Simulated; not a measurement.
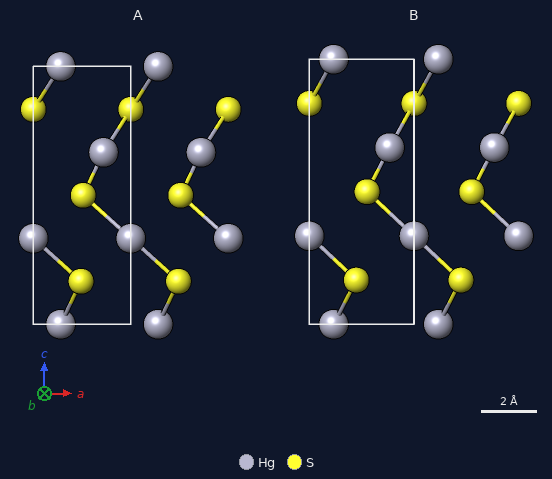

Two geometries of solid HgS (set up in P3_221), drawn at one scale. One is the start of a relaxation, the other its converged end. The picture is a ball-and-stick view of the cell of the calculation, repeated 2 × 1 × 1 with one cell outlined, seen along the b axis.

These are results of DFT PBE, scalar-relativistic, plane waves, PAW, not measurements. Set-up: plane-wave cutoff 420 eV; k-point mesh 9 × 9 × 4; occupations gaussian; smearing width 0.02 eV; no spin polarisation; cell and atoms relaxed; force threshold 0.005 eV/Å; at most 80 steps.

### Which one is relaxed?

Structure B is the relaxed one. The energy falls by 32.8 meV per atom in 5 accepted moves (6 points after the start). Largest force component: 0.34 eV/Å at the start, 0.0034 eV/Å at the end. The pressure goes from 4.20 to 0.03 GPa. At 1 point the geometry stayed and the basis and grid were re-selected for the new cell (energy shift of 0.9 meV per atom at most each time). The largest moves relative to the cell, 0.21 Å, are those of Hg atoms. Largest moves by element: Hg 0.21 Å, S 0.18 Å. Cell: a = b 4.145 → 4.450 Å (+7.4 %), c 9.496 → 9.759 Å (+2.8 %). Volume +18.5 %. Near-neighbour distances that change, for instance: Hg–S 2.368 → 2.374 Å. Bond angles that change, for instance: S–Hg–S 172.8° → 178.3°. The space group stays P3_221 (No. 154). The run took 41 s on 4 threads of Arm Neoverse V2, with other jobs on the host, peak memory 0.61 GiB.
